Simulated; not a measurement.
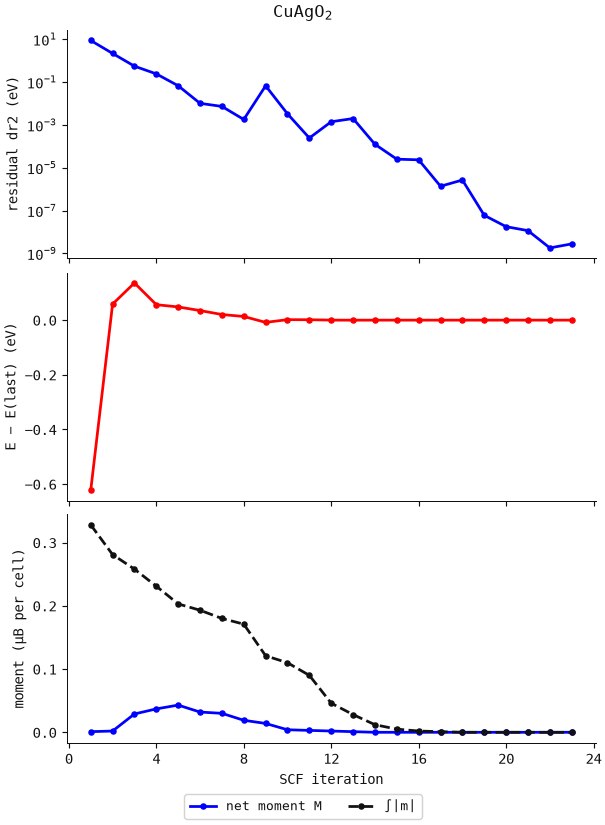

The plot shows the SCF iterations of a calculation: density residual dr2, Harris–Foulkes energy less its last value, magnetic moments. dr2 is the charge part; the magnetisation has a residual of its own.

Program: an electronic-structure code.

```
crystal:
  lattice:
    - [1.22427, 1.4044, 5.58578]
    - [1.22427, -1.4044, 5.58578]
    - [6.0756, 0.0, 0.0]
  atoms:
    - { symbol: O, position: [0.3495, 0.3495, 0.7962] }
    - { symbol: O, position: [0.8495, 0.8495, 0.2962] }
    - { symbol: O, position: [0.1505, 0.1505, 0.7038] }
    - { symbol: O, position: [0.6505, 0.6505, 0.2038] }
    - { symbol: Ag, position: [0.0, 0.0, 0.0] }
    - { symbol: Ag, position: [0.5, 0.5, 0.5] }
    - { symbol: Cu, position: [0.25, 0.25, 0.25] }
    - { symbol: Cu, position: [0.75, 0.75, 0.75], spin: 1.0 }
magnetization:
  spin_polarized: true
hamiltonian:
  xc: pbe
  pseudopotentials: { kind: paw }
  hubbard: { sites: [{ species: Cu, l: d, u_eff: 4.0 }] }
basis:
  ecutwfc: 420
kpoints:
  mp_grid: { grid: [6, 6, 3] }
scf:
  occupations: { method: fermi_dirac, width: 0.02 }
  lower_state_search: "off"
output:
  forces: true
  stress: true
```

Question: Was self-consistency reached?

Answer: It converged, after 23 iterations. The residual falls unevenly and jumps up by a factor of two or more twice on the way down, most sharply at step 9 (by a factor of about 40). The program keeps the magnetisation out of the quasi-Newton mixer until iteration 7 and then restarts the mixer with it. The program put off closing at iteration 19, as the moment had not settled.

Question: Read the residual at the first and at the last step drawn.

Answer: It starts near 9 and ends near 3 × 10⁻⁹ eV.

Question: How do the moments develop?

Answer: The net moment stays near 0.00 μB per cell. ∫|m| ends at 0.0 μB, so the magnetism dies out.

Time and hardware: the run behind this (8 atoms in its input) needed 28 s (wall time) on 2 threads (processor not recorded). The program was a development build.
